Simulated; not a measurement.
## Run report: AlAs, geometry relaxation (part 2 of 2)

AlAs (2 atoms in the cell); DFT, HSE06, plane waves, PAW, no spin polarisation; cutoff 420 eV, 6×6×6 k-mesh, Fermi–Dirac smearing of 0.02 eV. The structure derives from an entry of the Crystallography Open Database. The geometry comes from this level: r2SCAN.

Geometry of the input (Å; fractional positions):
```
0.0000  2.8389  2.8389
2.8389  0.0000  2.8389
2.8389  2.8389  0.0000
Al 0.0000  0.0000  0.0000
As 0.2500  0.2500  0.2500
```

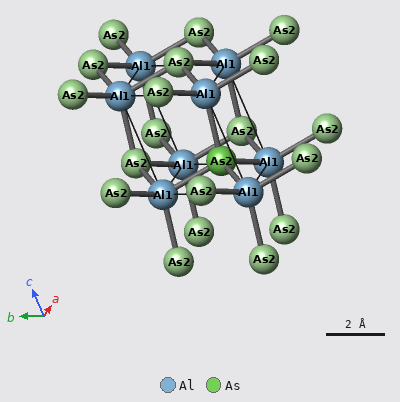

The geometry at step 1 of the log (ball-and-stick view of the cell of the calculation, seen at an oblique angle; neighbours outside the cell are drawn fainter; atoms are numbered from 1 in the order of the input).

Output, continued:
```
relax step   2: F+E_penalty+E_count = -5396.32303810 eV  Δ(F+E_penalty+E_count) = -5.156e-5 eV  max|allowed force component| = 2.421e-17 eV/Å  Δτ_max = 0.0000 Å  P = +0.013 GPa  Ω = 45.872 Å³  energy of the carried Pulay correction = -2.214e-5 eV  (13 SCF iters, accepted)
Exchange kernel: α = 0.2500, screened, ω = 0.2079 Å⁻¹, Wigner–Seitz truncation, v(0) = 1046.6530 eV·Å³, q-mesh 6×6×6, nearest image of the exchange supercell L = 24.11 Å, pair-density grid 15×15×15, without the augmentation charges, whose exchange is taken in its separable form by FFT convolution over the k-point mesh (sized by the pseudopotential files, 24×24×24 at the most), smooth part of the exact exchange by density-matrix convolution
Frozen-core exchange: fock
iter 1 solved again at ethr=1.00e-12 eV; its pass at ethr=1.00e-1 eV (dr2=1.90e-11 eV) is discarded
SCF iter   1: F=—  HF=-5396.323055 eV  |F-HF|=—  |Δ(HF+E_count)|=         —  Δρ=1.39e-6  dr2=1.71e-10  ethr=1.00e-12  ⟨swp⟩=16.5  Hψ=1581  notcnv=4  reapply=1
preconditioner: auto → none  [insulator: Δε(μ)=2.404 eV  Ē_g=11.476 eV  σ=0.020 eV  W_gap=1.00  n_scr=14 (ndim 8)  ℏωp=15.5 eV  f_vac=0.007  D(μ)=0.00/eV (n_scr^D=0)]
SCF iter   2: F=—  HF=-5396.323055 eV  |F-HF|=—  |Δ(HF+E_count)|=  2.56e-10  Δρ=7.89e-7  dr2=9.46e-11  ethr=1.00e-12  ⟨swp⟩=3.6  Hψ=507  notcnv=0
SCF iter   3: F=—  HF=-5396.323055 eV  |F-HF|=—  |Δ(HF+E_count)|=  1.78e-10  Δρ=2.45e-7  dr2=2.86e-11  ethr=1.00e-12  ⟨swp⟩=2.0  Hψ=352  notcnv=0
SCF iter   4: F=-5396.323055 eV  HF=-5396.323055 eV  |F-HF|=4.55e-12  |Δ(HF+E_count)|=  2.32e-10  Δρ=2.76e-8  dr2=6.41e-13  ethr=1.00e-12  ⟨swp⟩=6.1  Hψ=564  notcnv=0
SCF 8 converged in 4 iterations: F = -5396.323055 eV  dr2 = 6.41e-13
hybrid outer 1: dexx = +3.596e-9 eV, tail = 3.56e-9 eV
Exchange kernel: α = 0.2500, screened, ω = 0.2079 Å⁻¹, Wigner–Seitz truncation, v(0) = 1046.6530 eV·Å³, q-mesh 6×6×6, nearest image of the exchange supercell L = 24.11 Å, pair-density grid 15×15×15, without the augmentation charges, whose exchange is taken in its separable form by FFT convolution over the k-point mesh (sized by the pseudopotential files, 24×24×24 at the most), smooth part of the exact exchange by density-matrix convolution
Frozen-core exchange: fock
SCF iter   1: F=—  HF=-5396.323055 eV  |F-HF|=—  |Δ(HF+E_count)|=         —  Δρ=4.12e-8  dr2=2.77e-13  ethr=1.11e-12  ⟨swp⟩=13.8  Hψ=900  notcnv=1
preconditioner: auto → none  [insulator: Δε(μ)=2.096 eV  Ē_g=11.192 eV  σ=0.020 eV  W_gap=1.00  n_scr=14 (ndim 8)  ℏωp=15.5 eV  f_vac=0.007  D(μ)=0.00/eV (n_scr^D=0)]
SCF iter   2: F=-5396.323055 eV  HF=-5396.323055 eV  |F-HF|=9.09e-13  |Δ(HF+E_count)|=    0.00e0  Δρ=8.00e-9  dr2=5.62e-14  ethr=1.00e-12  ⟨swp⟩=2.0  Hψ=352  notcnv=0
SCF 9 converged in 2 iterations: F = -5396.323055 eV  dr2 = 5.62e-14
  Residual-converged pass: ⟨swp⟩=3.3  Hψ=502  notcnv=0  max |occ|·‖R‖ = 9.9e-9 eV (tolerance 1.0e-8 eV)  dr2=5.12e-14  dr2_onsite=6.03e-15  max |Δocc| = 0.0e0
hybrid outer 2: dexx = +4.263e-13 eV, tail = 1.28e-13 eV, Δε = 3.27e-6 eV (about 3.27e-6 eV left of the loop's levels)
relax step   3: F+E_penalty+E_count = -5396.32305502 eV  Δ(F+E_penalty+E_count) = -1.692e-5 eV  max|allowed force component| = 3.867e-17 eV/Å  Δτ_max = 0.0000 Å  P = +0.013 GPa  Ω = 45.872 Å³  stress off target by 1.34e-2 GPa  SCF on the basis re-selected at this cell (its energy is not comparable with the rows above)  (6 SCF iters)
```

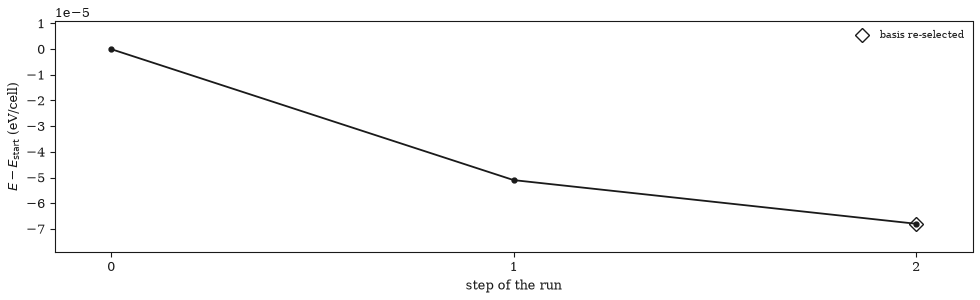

Progress of the relaxation, step by step (the first geometry is step 0 here and step 1 in the log). The atoms keep their places relative to the cell (all moves are under 0.005 Å). Over 1 geometry step the energy falls by 0.1 meV per cell of the calculation. All forces vanish by symmetry, so only the cell relaxes. Pressure: 0.20 GPa at the start and 0.01 GPa at the end. A last SCF at the same geometry on a re-selected plane-wave basis shifts the energy by next to nothing (0.0 meV per cell of the calculation).

```
basis re-selected at this cell: Δ(F+E_penalty+E_count) = -1.692e-5 eV, ΔP = +0.001 GPa vs the last step (what re-selecting the basis moved, of the pressure what is left beyond the Pulay correction that the steps carried, after the strain that the cell walked since its last selection, with what the two solves' SCF thresholds leave and, on support functions, any second-order correction that the steps lacked; it is no measure of the basis error at this ecutwfc). This SCF's stress stands 1.34e-2 GPa from its target on what of the cell is left free (relax.cell.stress_tol is 5.00e-2 GPa) and its largest allowed force component is 3.87e-17 eV/Å (relax.f_tol is 5.00e-3 eV/Å): within both
hybrid SCF converged: 2 outer / 6 inner (+0 warm-up), last move |dexx| = 4.26e-13 eV, tail = 1.28e-13 eV
Stability not checked: this state was not tested for a lower state beside it, because the functional holds exact exchange (a hybrid, or Hartree-Fock), whose exchange loop this test does not read (fock_operator; see scf.lower_state_search)
Free energy (F): -5396.323055 eV
Frozen-core exchange: fock
Harris-Foulkes:  -5396.323055 eV  (|F-HF|=9.09e-13)
Internal energy: -5396.323055 eV  (E = F + TS)
E sigma→0 (E₀):  -5396.323055 eV
Fermi energy:    6.850528 eV
--- Per-component energies (eV) ---
  E_band       = -313.420336
  E_kinetic    = 125.850960
  E_local      = -2123.065409  (includes V_loc(G=0)·N_el)
  E_nonlocal   = -660.987031
  E_hartree    = 1135.661892
  E_xc         = -96.556799
  E_vxc        = -87.566347  (∫ρ·V_xc dr)
  E_exx        = -64.922769  (= α·E_x^exact, valence–valence)
  E_paw        = -2260.714425  (= ΣΔE_a)
  E_vpaw       = 290.869232  (= ΣTr[D̂ρ^β])
  E_aug_tail   = 0.000006  (compensation charges beyond the density's cutoff)
  E_ewald      = -1450.784389
  E_core_change = -0.805092  (= ΣΔE_core)
  E_smearing   = -0.000000  (= −TS)
  E_closure    = 0.000000  (closes the sum)
  Σ components = -5396.323055   (vs F -5396.323055, Δ=-9.09e-13)
--- Forces (eV/Å), atoms counted from 1 ---
  atom   1  Al     0.00000000    -0.00000000    -0.00000000
  atom   2  As    -0.00000000    -0.00000000    -0.00000000
  max |Σ_I F_I| component: 7.99e-17 eV/Å
--- Stress (GPa, compression-positive) ---
        0.013394       0.000000       0.000000
        0.000000       0.013394       0.000000
       -0.000000       0.000000       0.013394
  P = ⅓ Tr σ = 0.0134 GPa (0.134 kbar)
--- Band table (eV; the first three rows and the last of 16) ---
  k-point 0: bands = ["-31.9392", "-31.9392", "-31.9392", "-31.9283", "-31.9283", "-7.1827", "5.8023", "5.8023", "5.8023", "8.6564", "10.9390"]
  k-point 1: bands = ["-31.9391", "-31.9390", "-31.9390", "-31.9282", "-31.9282", "-6.8868", "3.6079", "5.5246", "5.5246", "9.4234", "11.4017"]
  k-point 2: bands = ["-31.9390", "-31.9386", "-31.9386", "-31.9281", "-31.9281", "-6.1355", "0.9515", "5.0906", "5.0906", "8.9295", "11.5340"]
  k-point 15: bands = ["-31.9393", "-31.9381", "-31.9375", "-31.9285", "-31.9277", "-4.9685", "0.1504", "2.6527", "2.9393", "9.7012", "10.7125"]
  guard bands above this table: 2 of the run's 13 bands. The solve was not asked for them (output.publish_guard_bands: true or output.eigenvalues: true publishes all)
--- Relaxed structure (2 steps of the walk, 2 accepted, 1 SCFs on fresh bases) ---
  F+E_penalty+E_count = -5396.32305502 eV   max|allowed force component| = 3.867e-17 eV/Å   (the final SCF, on the basis selected at the relaxed cell)
  cell:  # Å, volume = 45.8722 Å³
    - [4.044451551110875e-34, 2.841231000729359, 2.841231000729359]
    - [2.841231000729359, 2.1878253666245443e-33, 2.841231000729359]
    - [2.841231000729359, 2.841231000729359, 1.8852876521713686e-33]
  atoms:
    - { symbol: Al, position: [-3.8160061527118605e-34, 4.381340397558062e-34, 3.7594727282272406e-34] }
    - { symbol: As, position: [0.24999999999999997, 0.24999999999999997, 0.24999999999999997] }
```

Trajectory as extended XYZ (Å, eV, eV/Å), 3 frames, from step=1 to step=3:
```
2
Lattice="0.0000 2.8389 2.8389 2.8389 0.0000 2.8389 2.8389 2.8389 0.0000" Properties=species:S:1:pos:R:3:forces:R:3 step=1 energy=-5396.32299 pressure_GPa=0.20
Al    0.0000    0.0000    0.0000    0.0000   0.0000   0.0000
As    1.4195    1.4195    1.4195    0.0000   0.0000   0.0000
2
Lattice="0.0000 2.8412 2.8412 2.8412 0.0000 2.8412 2.8412 2.8412 0.0000" Properties=species:S:1:pos:R:3:forces:R:3 step=2 energy=-5396.32304 pressure_GPa=0.01
Al    0.0000    0.0000    0.0000    0.0000   0.0000   0.0000
As    1.4206    1.4206    1.4206    0.0000   0.0000   0.0000
2
Lattice="0.0000 2.8412 2.8412 2.8412 0.0000 2.8412 2.8412 2.8412 0.0000" Properties=species:S:1:pos:R:3:forces:R:3 step=3 energy=-5396.32305 pressure_GPa=0.01
Al    0.0000    0.0000    0.0000    0.0000   0.0000   0.0000
As    1.4206    1.4206    1.4206    0.0000   0.0000   0.0000
```

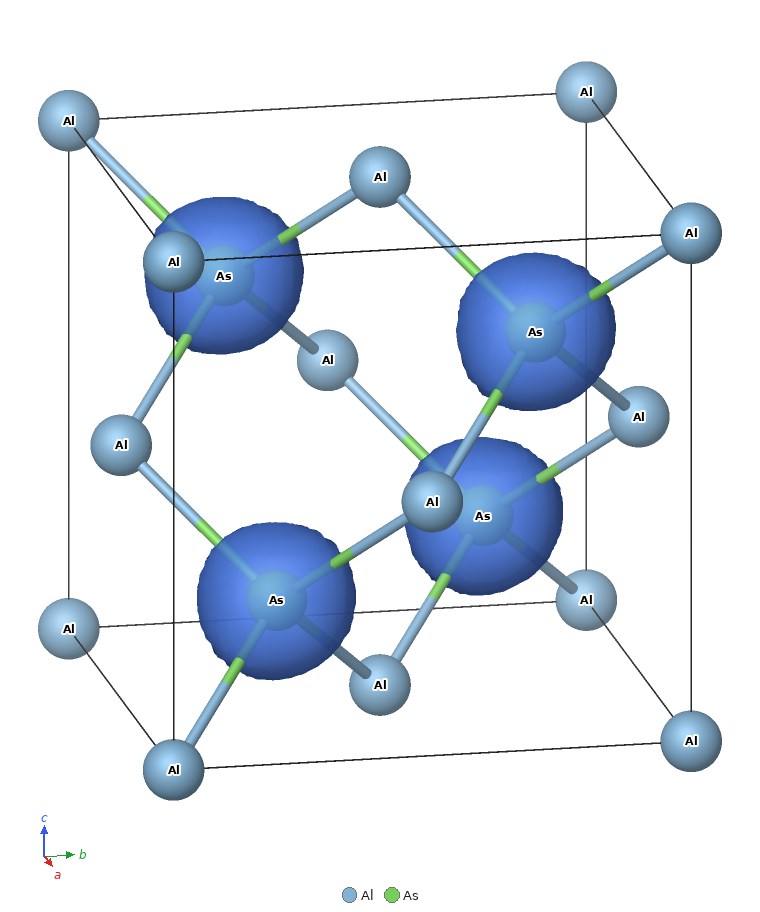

Isosurface of the valence pseudo-density at 0.8 e/Å³ (blue), seen slightly off an axis. Sticks mark near contacts. The outline is the cell set on symmetry axes. At this value the density breaks into separate islands; it holds about 60 % of the electrons treated as valence. It is pinched off along the Al–As (2.46 Å) contacts. On the grid the lowest density along these lines, outside the cores, is 0.35 e/Å³ (Al–As, 2.46 Å). The plotted fields are those of the smooth pseudo-waves, so they aren't physical inside the PAW spheres.

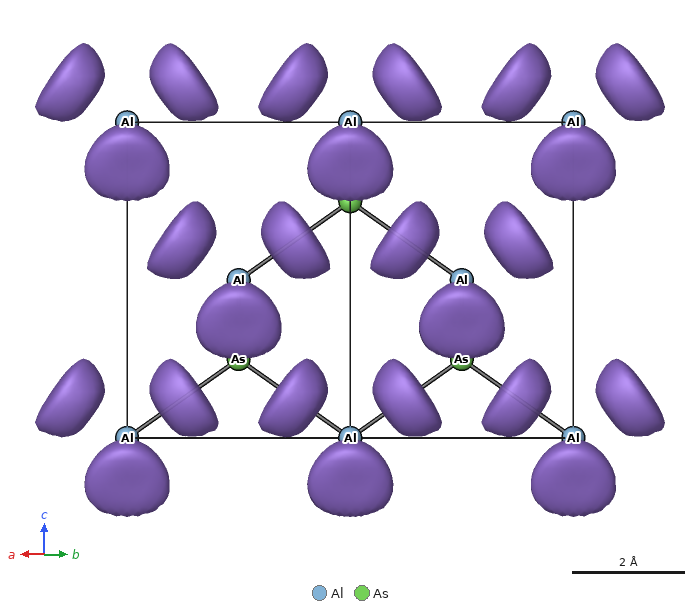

Isosurface of the ELF at 0.75 (purple), seen along [110]. Only the valence region is drawn (cores and ρ < 0.01 e/Å³ removed). Sticks mark near contacts. The outline is the cell set on symmetry axes. The ELF exceeds this value in 16 regions between bonded Al–As atoms (shared pairs), counted in one cell of 8 atoms.

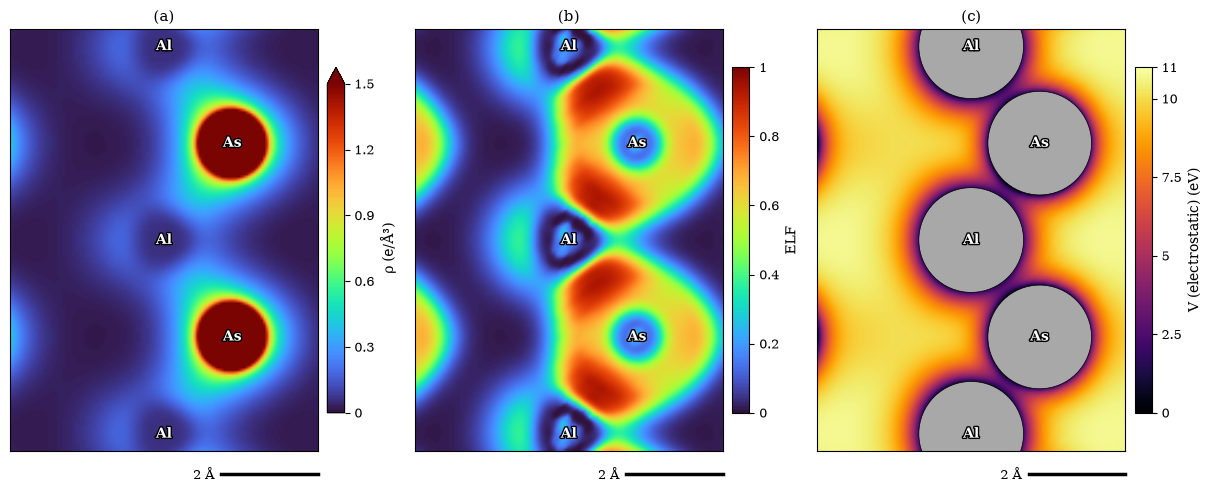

(a) valence charge density (pseudo); (b) ELF; (c) electrostatic potential (local pseudopotential plus Hartree) felt by an electron on the (110) plane of the conventional cell. Grey discs, where drawn, cover atomic cores. The section cuts through Al and As sites. Away from the nuclei the density in this plane falls to 0.02 e/Å³ at its lowest. Outside the cores the potential energy rises away from the atoms and is highest about 2.4 Å from the nearest atoms; outside the discs it spans about 11 eV, and its zero is arbitrary.

Key numbers:

- outcome: converged
- space group (tolerance 0.01 Å): F-43m (216)
- electrons treated: 18
- free energy: −5396.3231 eV
- Fermi energy: 6.851 eV
- gap on the k-point mesh: 2.10 eV
- pressure: 0.01 GPa
- final volume: 45.87 Å³
- largest force (length of the vector) at the end: under 0.001 eV/Å
- final cell: a = 4.018 Å, b = 4.018 Å, c = 4.018 Å, α = 60.00°, β = 60.00°, γ = 60.00°
- hardware: 2 threads of an x86-64 CPU, shared host
- wall time: 55 s (CPU time 99 s)
- peak memory: 1.4 GiB
